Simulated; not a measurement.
Cu3Au: several calculations on one system

Part 1: Relaxation

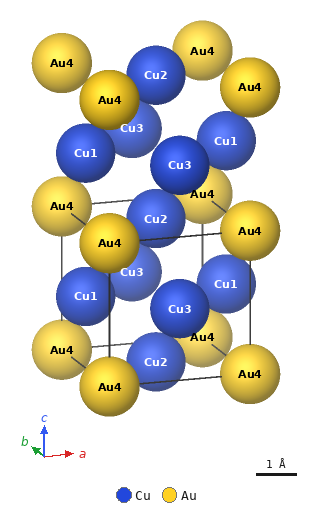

A crystal of Cu$_{3}$Au (set up in Pm-3m), before the relaxation. A spheres-only model of the cell of the calculation, repeated 1 × 1 × 2 with one cell outlined, seen slightly off an axis.

Computed with DFT PBEsol, scalar-relativistic, plane waves, PAW.

Input file:
```yaml
crystal:
  lattice:
    - [3.73538756, 0.0, 0.0]
    - [0.0, 3.73538756, 0.0]
    - [0.0, 0.0, 3.73538756]
  atoms:
    - { symbol: Cu, position: [0.0, 0.5, 0.5] }
    - { symbol: Cu, position: [0.5, 0.5, 0.0] }
    - { symbol: Cu, position: [0.5, 0.0, 0.5] }
    - { symbol: Au, position: [0.0, 0.0, 0.0] }
basis:
  ecutwfc: 420
kpoints:
  mp_grid: { grid: [12, 12, 12] }
hamiltonian:
  xc: pbesol
scf:
  occupations: { method: gaussian, width: 0.1 }
output:
  forces: true
  stress: true
  eigenvalues: true
  write_density: true
  write_potential: true
  elf: true
  volumetric_format: npy
relax:
  adjacent_minimum: "off"
  f_tol: 0.005
  max_steps: 80
  cell: { stress_tol: 0.05 }
```

Launched with:
```bash
dft run input.yaml --threads 1 --pin off --max-ram 2560MiB --backend cpu --events-out ev --progress --plain --runs-dir out
```

Question: Where does the relaxation end?

Answer: No atom moves by more than 0.005 Å relative to the cell. Cell: a = b = c 3.735 → 3.713 Å (−0.6 %). Volume −1.8 %. Near-neighbour distances that change, for instance: Cu1–Cu2 2.641 → 2.625 Å, Cu1–Au4 2.641 → 2.625 Å. The space group stays Pm-3m (No. 221). The energy falls by 8.7 meV per cell of the calculation in 2 accepted moves (3 points after the start). All forces vanish by symmetry, so only the cell relaxes. Pressure: −2.94 GPa at the start and 0.03 GPa at the end. The SCF was repeated once at an unchanged geometry on a basis and grid sized afresh for the cell, which shifted the energy by 0.6 meV per cell of the calculation at most. The run took 55 s on 1 thread of Intel(R) Xeon(R) Platinum 8488C (Sapphire Rapids), on a shared host, peak memory 0.51 GiB.

Part 2: Relaxation

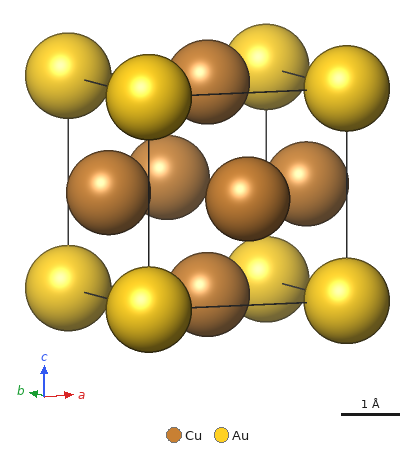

Starting structure of crystalline Cu$_{3}$Au (set up in Pm-3m). A spheres-only model of the cell of the calculation, seen slightly off an axis.

Level of theory: DFT PBEsol, scalar-relativistic, plane waves, PAW; settings changed.

The input:
```yaml
crystal:
  lattice:
    - [3.73538756, 0.0, 0.0]
    - [0.0, 3.73538756, 0.0]
    - [0.0, 0.0, 3.73538756]
  atoms:
    - { symbol: Cu, position: [0.0, 0.5, 0.5] }
    - { symbol: Cu, position: [0.5, 0.5, 0.0] }
    - { symbol: Cu, position: [0.5, 0.0, 0.5] }
    - { symbol: Au, position: [0.0, 0.0, 0.0] }
basis:
  ecutwfc: 420
  ecutrho_ratio: 8
kpoints:
  mp_grid: { grid: [12, 12, 12] }
hamiltonian:
  xc: pbesol
scf:
  occupations: { method: gaussian, width: 0.1 }
  mixing: { preconditioner: local_kerker }
output:
  forces: true
  eigenvalues: true
  stress: true
relax:
  adjacent_minimum: "off"
  f_tol: 0.005
  max_steps: 80
  cell: { stress_tol: 0.05 }
```

Command:
```bash
dft run input.yaml --threads 1 --pin off --max-ram 2560MiB --backend cpu --events-out ev --progress --plain --runs-dir out
```

Question: What does the optimiser find from here?

Answer: No atom moves by more than 0.005 Å relative to the cell. The drawn cell changes as follows: a = b = c 3.735 → 3.713 Å (−0.6 %); the volume changes by −1.8 %. Among the contacts that change: Cu1–Au4 2.641 → 2.625 Å, Cu1–Cu2 2.641 → 2.625 Å. The space group stays Pm-3m (No. 221). Over 2 accepted moves (3 points after the start) the energy falls by 2.2 meV per atom. All forces vanish by symmetry, so only the cell relaxes. The pressure goes from −2.94 to 0.03 GPa. The SCF was repeated once at an unchanged geometry on a basis and grid sized afresh for the cell, which shifted the energy by 0.1 meV per atom at most. Cost: 49 s on 1 thread of Intel(R) Xeon(R) Platinum 8488C (Sapphire Rapids), on a shared host, peak memory 0.54 GiB.

Part 3: Series

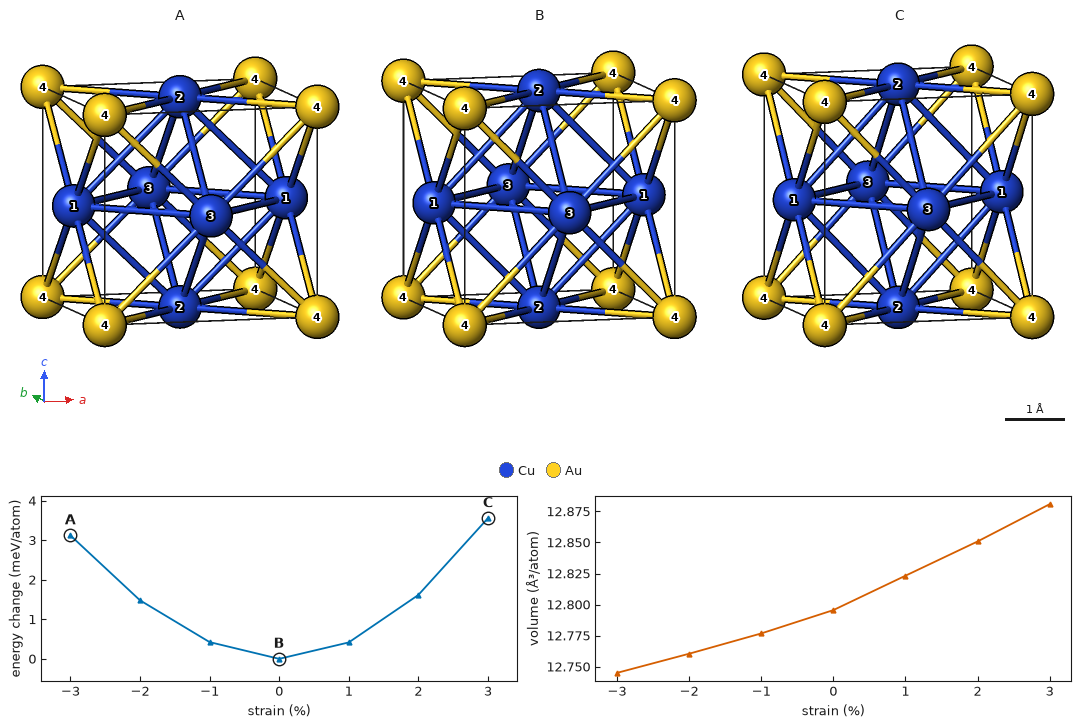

Members of a series of calculations on crystalline Cu3Au (set up in Pm-3m), marked on the first curve. Style: ball-and-stick. Shown: the cell of the calculation, slightly off an axis.

Method: DFT PBEsol, scalar-relativistic, plane waves, PAW. (plane-wave cutoff 420 eV; k-point mesh 14 × 14 × 14; occupations gaussian; smearing width 0.1 eV; no spin polarisation)

> Which kind of strain is it, and how does the structure respond?

Uniaxial strain along c; a, b and atoms relaxed. A (strain −3.0 %): energy change 3.1 meV/atom, volume 12.74 Å³ per atom. B (strain 0.0 %): energy change 0.0 meV/atom, volume 12.80 Å³ per atom. C (strain 3.0 %): energy change 3.6 meV/atom, volume 12.88 Å³ per atom. The rest compares A with C. The drawn cell changes as follows: a = b 3.762 → 3.671 Å (−2.4 %), c 3.601 → 3.824 Å (+6.2 %); the volume changes by +1.1 %. Among the bonded contacts that change: Au–Cu 2.660 → 2.595 Å, Cu–Cu 2.660 → 2.595 Å, Au–Cu 2.604 → 2.650 Å.
